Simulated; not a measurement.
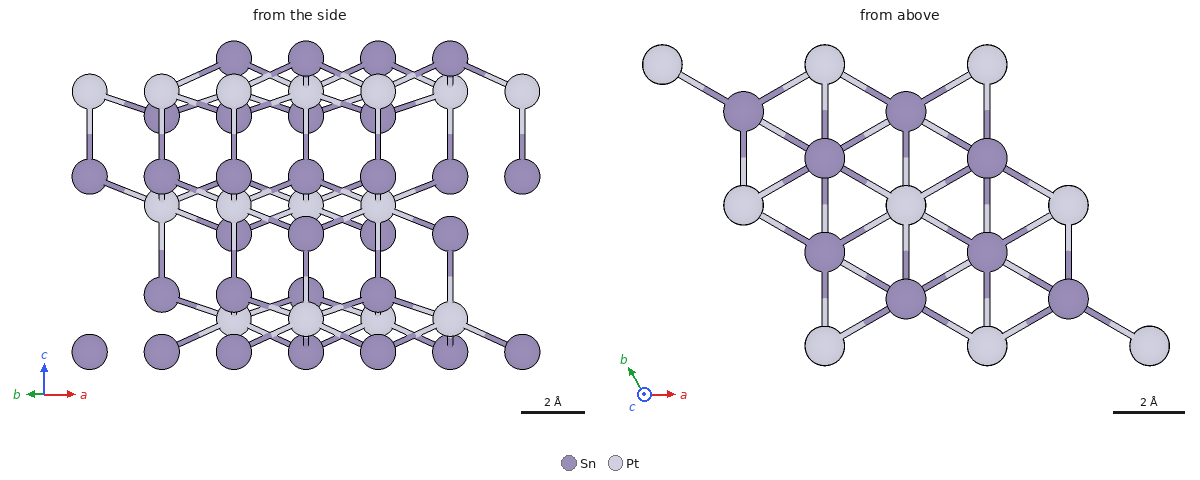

A ball-and-stick picture of a periodic slab, seen from the side and from above. The surface normal points up in side views; the vacuum is left out. 2×2 cells are drawn in the plane, with atoms at the edges repeated.

The cell holds 6 Sn, 3 Pt. The slab was cut from bulk Sn2Pt (Fm-3m).

Are the two faces alike, and what ends them?

Answer. The top face ends in Sn, the bottom face in Sn. The two faces are alike.

How thick is it?

Answer. About 9 Å from the lowest to the highest atom.

How are the atomic planes stacked?

Answer. Nine planes: Sn / Pt / Sn / Sn / Pt / Sn / Sn / Pt / Sn.

Which crystal face is exposed?

Answer. (1 1 1).

Results below were computed with an electronic-structure code, DFT PBE, scalar-relativistic, plane waves, PAW; the settings were plane waves up to 420 eV, k-points on a 9×9×1 grid, Gaussian smearing of 0.1 eV, no spin polarisation.

Give the work function of each face.

Answer. 4.12 eV on both faces.

The structure comes from a structure as deposited in the Crystallography Open Database, from which, or from its relaxed cell, a slab was cut. The atoms were relaxed in a fixed cell with the program, DFT PBE, scalar-relativistic, plane waves, PAW.

Cost: the PBE relaxation behind this (9 atoms in its input) took 2.8 min of wall time on 4 threads of Intel Xeon at 2.5 GHz (Skylake/Cascade Lake), with a peak memory of 1.3 GiB. Command: `dft run input.yaml --threads 4 --pin off --max-ram 10240MiB --backend cpu --events-out ev --progress --plain --runs-dir out`. The host was shared, and the program was a development build.
